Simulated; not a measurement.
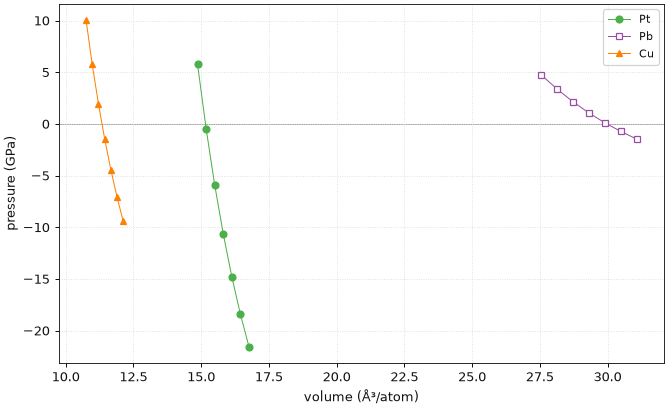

Plotted: pressure against volume, with one curve for each element, for Cu, Pb and Pt (all in space group P6_3/mmc (No. 194)).

Computed with an electronic-structure code: plane-wave DFT, no spin polarisation; energies at scaled volumes of the given cell, shape and fractions fixed, counted from the fit's minimum, third-order Birch-Murnaghan fit. Level: PBEsol.

- occupations: Fermi–Dirac
- smearing width: 0.05 eV
- potentials: built-in PAW
- wave cutoff: 420 eV
- density cutoff: 1680 eV

Settings that differ: Pt: k mesh 11×11×6; Pb: k mesh 9×9×5; Cu: k mesh 12×12×7.

Tabulate the plotted points.

Pt:
| volume (Å³/atom) | pressure (GPa) |
| --- | --- |
| 14.87 | 5.76 |
| 15.18 | −0.45 |
| 15.50 | −5.89 |
| 15.81 | −10.64 |
| 16.13 | −14.79 |
| 16.45 | −18.40 |
| 16.76 | −21.55 |

Pb:
| volume (Å³/atom) | pressure (GPa) |
| --- | --- |
| 27.55 | 4.74 |
| 28.14 | 3.36 |
| 28.73 | 2.14 |
| 29.31 | 1.06 |
| 29.90 | 0.11 |
| 30.49 | −0.72 |
| 31.07 | −1.46 |

Cu:
| volume (Å³/atom) | pressure (GPa) |
| --- | --- |
| 10.75 | 10.06 |
| 10.98 | 5.76 |
| 11.21 | 1.96 |
| 11.44 | −1.42 |
| 11.66 | −4.42 |
| 11.89 | −7.07 |
| 12.12 | −9.42 |

Limits of the calculation: spin-orbit coupling left out, heavy elements (Pt, Pb); the atomic fractions, and in a volume scan the shape, are frozen while scaling, which makes layered, chain and framework solids too stiff.

Cost: 3 timed runs behind this (PBEsol equation of state; inputs of 2 atoms) needed 11 to 21 s of wall time each, on 1 to 2 threads of various Intel Xeon processors. The hosts were shared with other jobs. The program was a development build.
